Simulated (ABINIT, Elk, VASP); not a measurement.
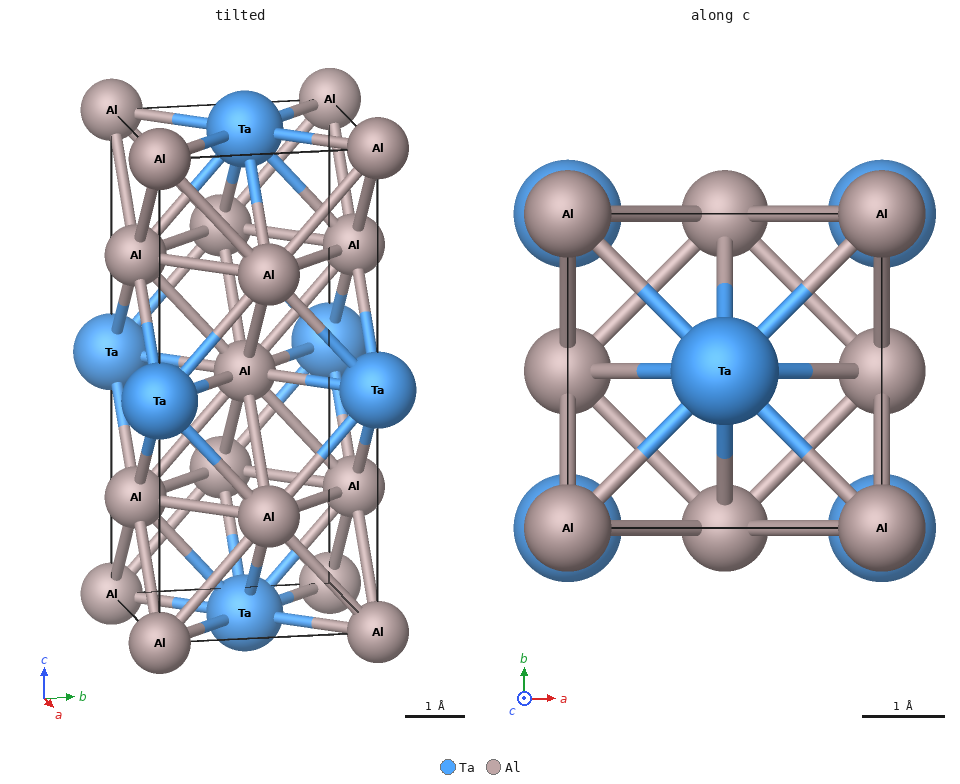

TaAl3, space group I4/mmm (No. 139), a = 3.841 Å, b = 3.841 Å, c = 8.540 Å, α = 90.00°, β = 90.00°, γ = 90.00° (15.75 Å³/atom). Structure drawing (ball-and-stick), viewed slightly off an axis and along the c axis. The conventional unit cell is outlined; an atom on or near a face, edge or corner is repeated at each equivalent position. The cell is a measured structure from the Crystallography Open Database.

The cell was scaled uniformly, at fixed shape and fractional positions, in three programs or potential sets. Alike in all runs: functional PBE; k mesh 10 × 10 × 10 on the run's cell of 4 atoms; occupations fermi-dirac, width 0.05 eV; no spin polarisation; no spin-orbit coupling.

Energies from ABINIT (JTH PAW PBE v2.0):

```tsv
volume (Å³/atom)	E − E(lowest point) (meV/atom)
14.806	37.56
15.121	18.77
15.436	6.66
15.751	0.60
16.066	0.00
16.381	4.36
16.696	13.18
```

Question: Fit a third-order Birch-Murnaghan equation of state to these points.

Answer: V0 = 15.94 Å³/atom, B0 = 132 GPa and B0′ = 4.1. V0 lies 1.2 % above the volume of the cell as given.

The same fit in all programs:

| program | V0 (Å³/atom) | B0 (GPa) | B0′ |
| --- | --- | --- | --- |
| ABINIT (JTH PAW PBE v2.0) | 15.94 | 132 | 4.1 |
| Elk (all-electron) | ? | ? | ? |
| VASP (PBE potentials, release 64 Ta_pv, Al) | 15.95 | 132 | 4.1 |

Question: What does Elk (all-electron) give?

Answer: V0 = 15.94 Å³/atom, B0 = 131 GPa and B0′ = 4.0. The other rows span 15.94 to 15.95 Å³/atom and 132 to 132 GPa.

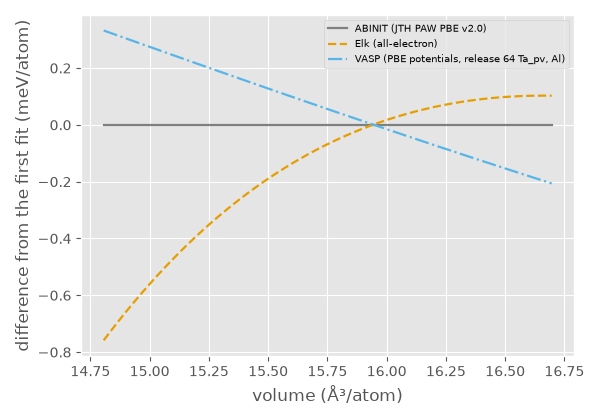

Each fitted curve, counted from its own minimum, less that of ABINIT (JTH PAW PBE v2.0). With one functional throughout, the spread comes from potentials, basis sets and numerical settings; B0′ is uncertain by a few tenths over so narrow a range.

Caveat: the cell was scaled at fixed shape and fractional positions, which overstates the stiffness of a crystal with free parameters, most of all of layers and chains.

Wall-clock times with 4 atoms in the input: PBE equation of state in ABINIT, 11 min on one thread of Arm Neoverse V1. The hosts were shared with other jobs.
